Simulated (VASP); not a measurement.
# NaI: optical-spectrum calculation (part 2 of 4)

The same run, continued: NaI (Fm-3m, 8 atoms in the cell); Kohn-Sham DFT of a periodic cell, PBE with D3, VASP PAW PBE potentials, materialsproject, no spin polarisation (VASP 6.6.1); cutoff 520 eV, 5×5×5 k-mesh, fermi-dirac of 0.05 eV. The structure derives from an entry of the Crystallography Open Database. It belongs to a series of runs on one base structure; here: volume scaled by 0.88.

Geometry of the input (Å; fractional positions):
```
6.2028  0.0000  0.0000
0.0000  6.2028  0.0000
0.0000  0.0000  6.2028
I  0.5000  0.0000  0.0000
I  0.0000  0.5000  0.0000
I  0.0000  0.0000  0.5000
I  0.5000  0.5000  0.5000
Na 0.0000  0.0000  0.0000
Na 0.0000  0.5000  0.5000
Na 0.5000  0.0000  0.5000
Na 0.5000  0.5000  0.0000
```

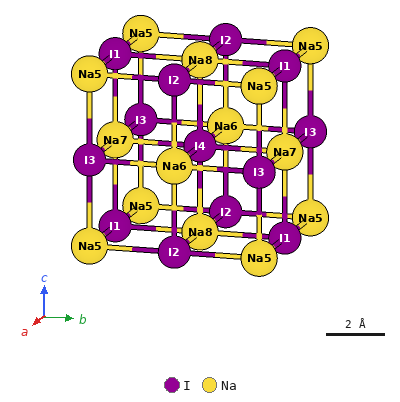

The input geometry (ball-and-stick view of the cell of the calculation, seen slightly off an axis; atoms are numbered from 1 in the order of the input).

Parts of OUTCAR, continued:
```
 k-point    10 :       0.4000    0.4000    0.4000
  band No.  band energies     occupation
      1     -20.5671      2.00000
      2     -20.5671      2.00000
      3     -20.5671      2.00000
      4     -20.5667      2.00000
      5     -20.5583      2.00000
      6     -20.5583      2.00000
      7     -20.5583      2.00000
      8     -20.5581      2.00000
      9     -20.5581      2.00000
     10     -20.5581      2.00000
     11     -20.5578      2.00000
     12     -20.5578      2.00000
     13      -9.2070      2.00000
     14      -9.1489      2.00000
     15      -9.1489      2.00000
     16      -9.1489      2.00000
     17      -0.8115      2.00000
     18      -0.8115      2.00000
     19      -0.8115      2.00000
     20      -0.7103      2.00000
     21       1.1966      2.00000
     22       1.1966      2.00000
     23       1.1966      2.00000
     24       1.3419      2.00000
     25       1.3419      2.00000
     26       1.3419      2.00000
     27       1.4359      2.00000
     28       1.4359      2.00000
     29       6.9392      0.00000
     30       7.2112      0.00000
     31       7.2112      0.00000
     32       7.2112      0.00000
     33       8.9128      0.00000
     34       8.9128      0.00000
     35       8.9128      0.00000
     36       9.4110      0.00000
     37       9.4110      0.00000
     38       9.5601      0.00000
     39       9.5601      0.00000
     40       9.5601      0.00000
 [bands above 40 left out]

------------------------ aborting loop because EDIFF is reached ----------------------------------------

 Edisp (eV)   -2.03594

 E8    (eV) :    -1.3632

  FORCE on cell =-STRESS in cart. coord.  units (eV):
  Direction    XX          YY          ZZ          XY          YZ          ZX
  --------------------------------------------------------------------------------------
  -------------------------------------------------------------------------------------
  Total       3.24419     3.24419     3.24419     0.00000    -0.00000     0.00000
  in kB      21.77998    21.77998    21.77998     0.00000    -0.00000     0.00000
  external pressure =       21.78 kB  Pullay stress =        0.00 kB

 VOLUME and BASIS-vectors are now :
 -----------------------------------------------------------------------------
  energy-cutoff  :      520.00
  volume of cell :      238.65
      direct lattice vectors                 reciprocal lattice vectors
     6.202780490  0.000000000  0.000000000     0.161218022  0.000000000  0.000000000
     0.000000000  6.202780490  0.000000000     0.000000000  0.161218022  0.000000000
     0.000000000  0.000000000  6.202780490     0.000000000  0.000000000  0.161218022

 POSITION                                       TOTAL-FORCE (eV/Angst)
 -----------------------------------------------------------------------------------
      3.10139      0.00000      0.00000         0.000000     -0.000000      0.000000
      0.00000      3.10139      0.00000        -0.000000     -0.000000     -0.000000
      0.00000      0.00000      3.10139        -0.000000     -0.000000     -0.000000
      3.10139      3.10139      3.10139         0.000000      0.000000      0.000000
      0.00000      0.00000      0.00000        -0.000000     -0.000000      0.000000
      0.00000      3.10139      3.10139        -0.000000      0.000000     -0.000000
      3.10139      0.00000      3.10139        -0.000000      0.000000      0.000000
      3.10139      3.10139      0.00000        -0.000000     -0.000000      0.000000
 -----------------------------------------------------------------------------------
    total drift:                                0.000000      0.000000     -0.000000

  FREE ENERGIE OF THE ION-ELECTRON SYSTEM (eV)
  ---------------------------------------------------
  free  energy   TOTEN  =       -23.2220454870 eV

  energy  without entropy=      -23.2220454869  energy(sigma->0) =      -23.22204549

 electrical conductivity sigma (Mega S m-1) (frequency dependency in vasprun.xml)
  --------------------------------------------------------------------------------------
       0.000       0.000       0.000
       0.000       0.000       0.000
       0.000       0.000       0.000

  frequency dependent IMAGINARY DIELECTRIC FUNCTION (independent particle, no local field effects) density-density
     E(ev)      X         Y         Z        XY        YZ        ZX
  --------------------------------------------------------------------------------------------------------------
     0.00000     0.00000     0.00000     0.00000     0.00000     0.00000     0.00000
     0.42464     0.00257     0.00257     0.00257     0.00000     0.00000     0.00000
     0.84928     0.00527     0.00527     0.00527     0.00000     0.00000     0.00000
     1.27392     0.00829     0.00829     0.00829     0.00000     0.00000     0.00000
     1.69855     0.01183     0.01183     0.01183     0.00000     0.00000     0.00000
     2.12319     0.01623     0.01623     0.01623     0.00000     0.00000     0.00000
     2.54783     0.02209     0.02209     0.02209     0.00000     0.00000     0.00000
     2.97247     0.03059     0.03059     0.03059     0.00000     0.00000    -0.00000
     3.39711     0.04541     0.04541     0.04541     0.00000     0.00000    -0.00000
     3.82175     0.13648     0.13648     0.13648     0.00000     0.00000    -0.00000
     4.24639     0.17909     0.17909     0.17909     0.00000     0.00000    -0.00000
     4.67103     1.13893     1.13893     1.13893     0.00000     0.00000    -0.00000
     5.09566     2.08518     2.08518     2.08518     0.00000    -0.00000    -0.00000
     5.52030     2.48436     2.48436     2.48436     0.00000    -0.00000     0.00000
     5.94494    10.51432    10.51432    10.51432     0.00000     0.00000    -0.00000
     6.36958    10.77958    10.77958    10.77958    -0.00000    -0.00000    -0.00000
     6.79422     7.10554     7.10554     7.10554    -0.00000    -0.00000     0.00000
     7.21886     5.85206     5.85206     5.85206     0.00000     0.00000    -0.00000
     7.64350     7.40907     7.40907     7.40907     0.00000    -0.00000    -0.00000
     8.06814     7.29432     7.29432     7.29432     0.00000    -0.00000     0.00000
     8.49277     5.07578     5.07578     5.07578    -0.00000    -0.00000    -0.00000
     8.91741     2.93677     2.93677     2.93677     0.00000    -0.00000     0.00000
     9.34205     3.73223     3.73223     3.73223    -0.00000    -0.00000     0.00000
     9.76669     2.21528     2.21528     2.21528    -0.00000    -0.00000    -0.00000
    10.19133     2.54613     2.54613     2.54613    -0.00000     0.00000    -0.00000
    10.61597     1.45813     1.45813     1.45813     0.00000     0.00000    -0.00000
    11.04061     1.01494     1.01494     1.01494    -0.00000    -0.00000     0.00000
    11.46525     0.99604     0.99604     0.99604     0.00000    -0.00000    -0.00000
    11.88988     0.61402     0.61402     0.61402    -0.00000    -0.00000    -0.00000
    12.31452     0.72437     0.72437     0.72437    -0.00000     0.00000    -0.00000
    12.73916     0.39323     0.39323     0.39323    -0.00000     0.00000     0.00000
    13.16380     0.39234     0.39234     0.39234    -0.00000    -0.00000     0.00000
    13.58844     0.42202     0.42202     0.42202     0.00000     0.00000     0.00000
    14.01308     0.19371     0.19371     0.19371    -0.00000    -0.00000    -0.00000
    14.43772     0.12964     0.12964     0.12964    -0.00000     0.00000    -0.00000
    14.86236     0.03534     0.03534     0.03534     0.00000    -0.00000     0.00000
    15.28699     0.02685     0.02685     0.02685    -0.00000     0.00000    -0.00000
    15.71163     0.01223     0.01223     0.01223    -0.00000     0.00000     0.00000
    16.13627     0.01257     0.01257     0.01257     0.00000     0.00000     0.00000
    16.56091     0.01567     0.01567     0.01567     0.00000    -0.00000     0.00000
    16.98555     0.01846     0.01846     0.01846    -0.00000    -0.00000     0.00000
    17.41019     0.00964     0.00964     0.00964    -0.00000    -0.00000     0.00000
    17.83483     0.02120     0.02120     0.02120    -0.00000    -0.00000    -0.00000
    18.25946     0.01012     0.01012     0.01012     0.00000     0.00000    -0.00000
    18.68410     0.01119     0.01119     0.01119     0.00000    -0.00000     0.00000
    19.10874     0.01169     0.01169     0.01169    -0.00000    -0.00000     0.00000
    19.53338     0.01023     0.01023     0.01023     0.00000    -0.00000     0.00000
    19.95802     0.00792     0.00792     0.00792     0.00000     0.00000     0.00000
    20.38266     0.00690     0.00690     0.00690     0.00000    -0.00000     0.00000
    20.80730     0.00534     0.00534     0.00534     0.00000    -0.00000     0.00000
    21.23194     0.00370     0.00370     0.00370     0.00000     0.00000     0.00000
    21.65657     0.00346     0.00346     0.00346     0.00000    -0.00000     0.00000
    22.08121     0.00322     0.00322     0.00322     0.00000     0.00000     0.00000
    22.50585     0.00263     0.00263     0.00263     0.00000     0.00000     0.00000
    22.93049     0.00272     0.00272     0.00272     0.00000     0.00000     0.00000
    23.35513     0.00212     0.00212     0.00212     0.00000     0.00000     0.00000
    23.77977     0.00180     0.00180     0.00180     0.00000     0.00000     0.00000
    24.20441     0.00171     0.00171     0.00171     0.00000     0.00000     0.00000
    24.62905     0.00166     0.00166     0.00166     0.00000     0.00000     0.00000
    25.05368     0.00164     0.00164     0.00164     0.00000     0.00000     0.00000
    25.47832     0.00168     0.00168     0.00168     0.00000     0.00000     0.00000
    25.90296     0.00183     0.00183     0.00183     0.00000     0.00000     0.00000
    26.32760     0.00318     0.00318     0.00318     0.00000     0.00000     0.00000
    26.75224     0.00678     0.00678     0.00678     0.00000     0.00000     0.00000
    27.17688     0.02876     0.02876     0.02876     0.00000     0.00000     0.00000
    27.60152     0.06441     0.06441     0.06441     0.00000    -0.00000    -0.00000
    28.02616     0.08597     0.08597     0.08597     0.00000     0.00000     0.00000
    28.45079     0.06083     0.06083     0.06083    -0.00000    -0.00000     0.00000
    28.87543     0.02680     0.02680     0.02680    -0.00000    -0.00000     0.00000
    29.30007     0.07144     0.07144     0.07144    -0.00000    -0.00000     0.00000
    29.72471     0.03869     0.03869     0.03869    -0.00000     0.00000    -0.00000
    30.14935     0.01962     0.01962     0.01962     0.00000     0.00000     0.00000
    30.57399     0.04676     0.04676     0.04676    -0.00000    -0.00000     0.00000
    30.99863     0.01782     0.01782     0.01782    -0.00000     0.00000    -0.00000
    31.42327     0.02523     0.02523     0.02523     0.00000     0.00000     0.00000
    31.84790     0.03380     0.03380     0.03380     0.00000     0.00000     0.00000
    32.27254     0.02506     0.02506     0.02506     0.00000    -0.00000    -0.00000
    32.69718     0.02068     0.02068     0.02068     0.00000     0.00000     0.00000
    33.12182     0.05163     0.05163     0.05163    -0.00000    -0.00000    -0.00000
    33.54646     0.04166     0.04166     0.04166     0.00000     0.00000    -0.00000
    33.97110     0.02461     0.02461     0.02461     0.00000     0.00000     0.00000
    34.39574     0.03085     0.03085     0.03085    -0.00000    -0.00000     0.00000
    34.82038     0.02058     0.02058     0.02058     0.00000     0.00000    -0.00000
    35.24501     0.00511     0.00511     0.00511     0.00000     0.00000    -0.00000
    35.66965     0.00116     0.00116     0.00116     0.00000     0.00000     0.00000
    36.09429     0.00077     0.00077     0.00077     0.00000     0.00000     0.00000
    36.51893     0.00064     0.00064     0.00064     0.00000     0.00000     0.00000
    36.94357     0.00056     0.00056     0.00056     0.00000     0.00000     0.00000
    37.36821     0.00050     0.00050     0.00050     0.00000     0.00000     0.00000
    37.79285     0.00046     0.00046     0.00046     0.00000     0.00000     0.00000
    38.21748     0.00043     0.00043     0.00043     0.00000     0.00000     0.00000
    38.64212     0.00040     0.00040     0.00040     0.00000     0.00000     0.00000
    39.06676     0.00038     0.00038     0.00038     0.00000     0.00000     0.00000
    39.49140     0.00036     0.00036     0.00036     0.00000     0.00000     0.00000
    39.91604     0.00034     0.00034     0.00034     0.00000     0.00000     0.00000
    40.34068     0.00033     0.00033     0.00033     0.00000     0.00000     0.00000
    40.76532     0.00031     0.00031     0.00031     0.00000     0.00000     0.00000
    41.18996     0.00030     0.00030     0.00030     0.00000     0.00000     0.00000
    41.61459     0.00029     0.00029     0.00029     0.00000     0.00000     0.00000
    42.03923     0.00027     0.00027     0.00027     0.00000     0.00000     0.00000

  frequency dependent      REAL DIELECTRIC FUNCTION (independent particle, no local field effects) density-density
     E(ev)        X           Y           Z          XY          YZ          ZX
  --------------------------------------------------------------------------------------------------------------
     0.00000     3.83081     3.83081     3.83081     0.00000     0.00000    -0.00000
     0.42464     3.84165     3.84165     3.84165     0.00000     0.00000    -0.00000
     0.84928     3.87477     3.87477     3.87477     0.00000     0.00000    -0.00000
     1.27392     3.93205     3.93205     3.93205     0.00000     0.00000    -0.00000
     1.69855     4.01697     4.01697     4.01697     0.00000     0.00000    -0.00000
     2.12319     4.13532     4.13532     4.13532     0.00000     0.00000    -0.00000
     2.54783     4.29665     4.29665     4.29665     0.00000     0.00000    -0.00000
     2.97247     4.51758     4.51758     4.51758     0.00000     0.00000    -0.00000
     3.39711     4.83242     4.83242     4.83242     0.00000     0.00000    -0.00000
     3.82175     5.36598     5.36598     5.36598     0.00000     0.00000    -0.00000
     4.24639     5.75703     5.75703     5.75703     0.00000     0.00000    -0.00000
     4.67103     6.79255     6.79255     6.79255     0.00000     0.00000    -0.00000
     5.09566     7.51012     7.51012     7.51012     0.00000     0.00000    -0.00000
     5.52030     9.05448     9.05448     9.05448     0.00000     0.00000    -0.00000
     5.94494     7.95785     7.95785     7.95785    -0.00000    -0.00000     0.00000
     6.36958     5.07978     5.07978     5.07978    -0.00000    -0.00000     0.00000
     6.79422    -0.05350    -0.05350    -0.05350     0.00000    -0.00000    -0.00000
     7.21886     1.73848     1.73848     1.73848    -0.00000     0.00000    -0.00000
     7.64350     1.92821     1.92821     1.92821    -0.00000    -0.00000     0.00000
     8.06814     0.05341     0.05341     0.05341     0.00000    -0.00000     0.00000
     8.49277    -4.25883    -4.25883    -4.25883     0.00000     0.00000     0.00000
     8.91741    -1.53188    -1.53188    -1.53188    -0.00000    -0.00000    -0.00000
     9.34205    -1.78958    -1.78958    -1.78958     0.00000     0.00000    -0.00000
     9.76669    -2.43782    -2.43782    -2.43782     0.00000    -0.00000    -0.00000
    10.19133    -1.51158    -1.51158    -1.51158     0.00000     0.00000     0.00000
    10.61597    -1.82250    -1.82250    -1.82250    -0.00000    -0.00000     0.00000
    11.04061    -1.66363    -1.66363    -1.66363    -0.00000     0.00000    -0.00000
    11.46525    -1.40808    -1.40808    -1.40808    -0.00000    -0.00000    -0.00000
    11.88988    -1.12884    -1.12884    -1.12884    -0.00000     0.00000     0.00000
    12.31452    -0.95096    -0.95096    -0.95096     0.00000    -0.00000     0.00000
    12.73916    -0.69041    -0.69041    -0.69041    -0.00000    -0.00000     0.00000
    13.16380    -0.74045    -0.74045    -0.74045    -0.00000    -0.00000     0.00000
    13.58844    -0.48059    -0.48059    -0.48059    -0.00000    -0.00000     0.00000
    14.01308    -0.55003    -0.55003    -0.55003     0.00000     0.00000    -0.00000
    14.43772    -0.30001    -0.30001    -0.30001     0.00000     0.00000     0.00000
    14.86236    -0.16733    -0.16733    -0.16733     0.00000     0.00000     0.00000
    15.28699    -0.07472    -0.07472    -0.07472     0.00000     0.00000     0.00000
    15.71163     0.04502     0.04502     0.04502     0.00000     0.00000     0.00000
    16.13627     0.13093     0.13093     0.13093     0.00000     0.00000     0.00000
    16.56091     0.20328     0.20328     0.20328     0.00000     0.00000     0.00000
    16.98555     0.24826     0.24826     0.24826     0.00000     0.00000     0.00000
    17.41019     0.30465     0.30465     0.30465     0.00000     0.00000     0.00000
    17.83483     0.34698     0.34698     0.34698     0.00000     0.00000     0.00000
    18.25946     0.38757     0.38757     0.38757     0.00000    -0.00000     0.00000
    18.68410     0.42535     0.42535     0.42535     0.00000     0.00000     0.00000
    19.10874     0.45883     0.45883     0.45883     0.00000     0.00000     0.00000
    19.53338     0.48573     0.48573     0.48573     0.00000     0.00000     0.00000
    19.95802     0.51244     0.51244     0.51244     0.00000     0.00000     0.00000
    20.38266     0.54017     0.54017     0.54017     0.00000     0.00000     0.00000
    20.80730     0.56392     0.56392     0.56392     0.00000     0.00000     0.00000
    21.23194     0.58593     0.58593     0.58593     0.00000     0.00000     0.00000
    21.65657     0.60808     0.60808     0.60808     0.00000    -0.00000     0.00000
    22.08121     0.62631     0.62631     0.62631     0.00000     0.00000     0.00000
    22.50585     0.64418     0.64418     0.64418     0.00000     0.00000     0.00000
    22.93049     0.66152     0.66152     0.66152     0.00000     0.00000     0.00000
    23.35513     0.67736     0.67736     0.67736     0.00000     0.00000     0.00000
    23.77977     0.69285     0.69285     0.69285     0.00000     0.00000     0.00000
    24.20441     0.70761     0.70761     0.70761     0.00000     0.00000     0.00000
    24.62905     0.72186     0.72186     0.72186     0.00000     0.00000     0.00000
    25.05368     0.73583     0.73583     0.73583     0.00000     0.00000     0.00000
    25.47832     0.74989     0.74989     0.74989     0.00000    -0.00000     0.00000
    25.90296     0.76467     0.76467     0.76467     0.00000    -0.00000     0.00000
    26.32760     0.78133     0.78133     0.78133     0.00000    -0.00000     0.00000
    26.75224     0.80522     0.80522     0.80522     0.00000    -0.00000     0.00000
    27.17688     0.83292     0.83292     0.83292     0.00000    -0.00000     0.00000
    27.60152     0.81340     0.81340     0.81340     0.00000     0.00000     0.00000
    28.02616     0.84487     0.84487     0.84487     0.00000    -0.00000    -0.00000
    28.45079     0.75180     0.75180     0.75180    -0.00000     0.00000    -0.00000
    28.87543     0.80039     0.80039     0.80039    -0.00000     0.00000    -0.00000
    29.30007     0.76277     0.76277     0.76277     0.00000    -0.00000    -0.00000
    29.72471     0.79066     0.79066     0.79066     0.00000    -0.00000    -0.00000
```

The VASP run behind this (8 atoms in its input) took 1.9 min (wall time) on one MPI rank of Intel Xeon Platinum 8488C (Sapphire Rapids). The host was shared with other jobs.
